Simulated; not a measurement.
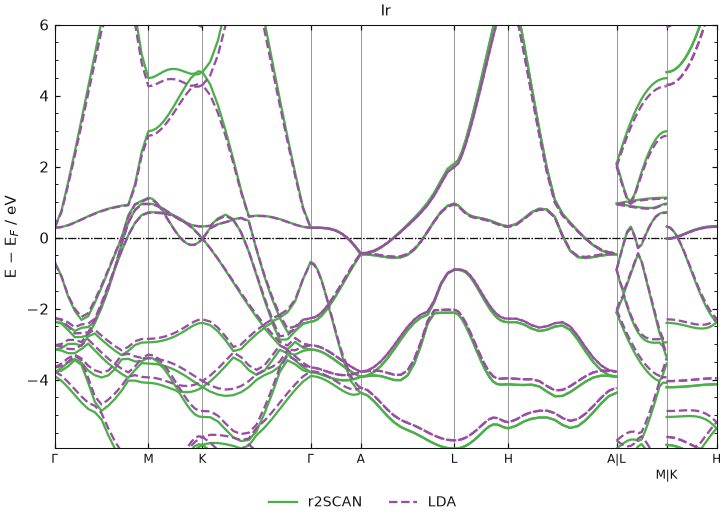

Band structures of hcp Ir, space group P6_3/mmc, 2 atoms in the cell (a = 2.751 Å, c = 4.462 Å (hexagonal axes)), by two methods on the same cell. Each is counted from its own Fermi level.

> What changes from one method to the other?

Both give a metal. Levels within 1 eV of the Fermi level in either run differ by 0.02 eV on average and by 0.07 eV at most (between H and A). Filled levels 1 to 5 eV under it lie 0.12 eV higher on average in LDA than in r2SCAN.

Settings. r2SCAN: built-in PAW, no spin polarisation, no spin-orbit coupling, 11×11×6 k mesh, 500 eV cutoff, Fermi-Dirac smearing of 0.05 eV. LDA: built-in PAW, no spin polarisation, no spin-orbit coupling, 11×11×6 k mesh, 420 eV cutoff, Fermi-Dirac smearing of 0.05 eV.

Bands are joined in order of energy. The cell is at −9 GPa in r2SCAN and −18 GPa in LDA. Spin-orbit coupling is left out, which matters for Ir. The PAW data sets were made with another functional. This isn't the form of Ir at room conditions, which is fcc.

Wall time of the runs with 2 atoms in the input: LDA band structure, 2.8 s; r2SCAN band structure, 6.4 s. They ran on 2 threads of Arm Neoverse V1. This isn't a like-for-like benchmark. The hosts were shared, and the program was a development build.
